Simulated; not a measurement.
**LiC12 (slab): density, localisation and related maps**

```cif
data_structure
_symmetry_space_group_name_H-M 'P 1'
_symmetry_Int_Tables_number 1
_cell_length_a 4.2795
_cell_length_b 4.2795
_cell_length_c 33.3921
_cell_angle_alpha 90.000
_cell_angle_beta 90.000
_cell_angle_gamma 120.000
_cell_volume 529.61
loop_
_atom_site_label
_atom_site_type_symbol
_atom_site_fract_x
_atom_site_fract_y
_atom_site_fract_z
_atom_site_occupancy
C1 C 0.33323 0.00000 0.44377 1
C2 C 0.00000 0.33323 0.44377 1
C3 C 0.66677 0.66677 0.44377 1
C4 C 0.66677 0.00000 0.44377 1
C5 C 0.00000 0.66677 0.44377 1
C6 C 0.33323 0.33323 0.44377 1
Li1 Li 0.00000 0.00000 0.50000 1
C7 C 0.66677 0.00000 0.55623 1
C8 C 0.00000 0.66677 0.55623 1
C9 C 0.33323 0.33323 0.55623 1
C10 C 0.33323 0.00000 0.55623 1
C11 C 0.00000 0.33323 0.55623 1
C12 C 0.66677 0.66677 0.55623 1
```

Computed without spin polarisation.

All numbers below come from an electronic-structure code, DFT r2SCAN, scalar-relativistic, plane waves, PAW.

Core electrons are frozen (PAW), and the valence fields are smoothed inside the atomic spheres.

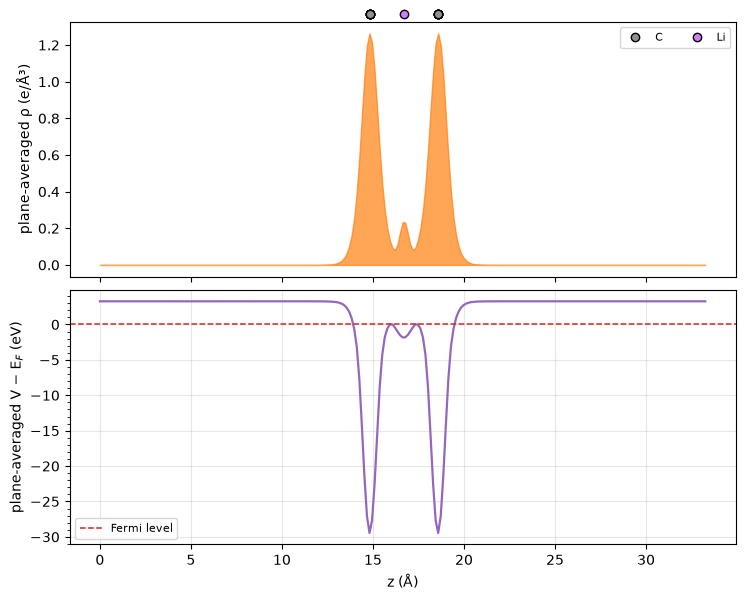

Figure 1. Plane average of the electrostatic potential (local pseudopotential plus Hartree) felt by an electron and of the valence electron density across the slab. Circles mark the heights of the atoms.

How far below the vacuum level is the Fermi level?

The potential is flat in the vacuum, 3.27 eV above the Fermi level; this is the work function, the same on both faces.

What are the slab's thickness and the vacuum gap?

The outermost nuclei are 3.8 Å apart, in 3 atomic planes; the empty part of the cell is 29.6 Å wide.

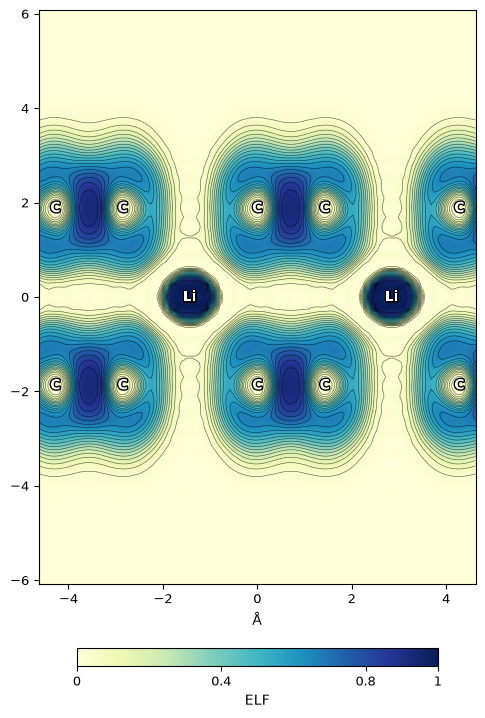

Figure 2. Electron localisation function on the (100) plane of the calculation cell, a cut from vacuum to vacuum.

Describe what can be read from this map.

- The section cuts through C and Li sites.
- C–C (1.43 Å): the ELF peaks at about 0.95 between the atoms.
- Li–C (2.36 Å): the ELF peaks at about 0.65 in the valence shell of C, 0.7 Å from its nucleus, and is about 0.35 at the midpoint.
- The features right at Li lie inside the PAW spheres, where the map follows smoothed inner orbitals and isn't to be read closely.

Metal or insulator at this level of theory?

It has no gap at the Fermi level at this level of theory.

The r2SCAN cell relaxation behind this (13 atoms in its input) took 2.3 min of wall time on 2 threads of AMD EPYC 7R43 (Zen 3), with a peak memory of 1.9 GiB. Command: `dft run input.yaml --threads 2 --pin off --max-ram 5120MiB --backend cpu --events-out ev --progress --plain --runs-dir out`. The host was shared with other jobs. The program was a development build.
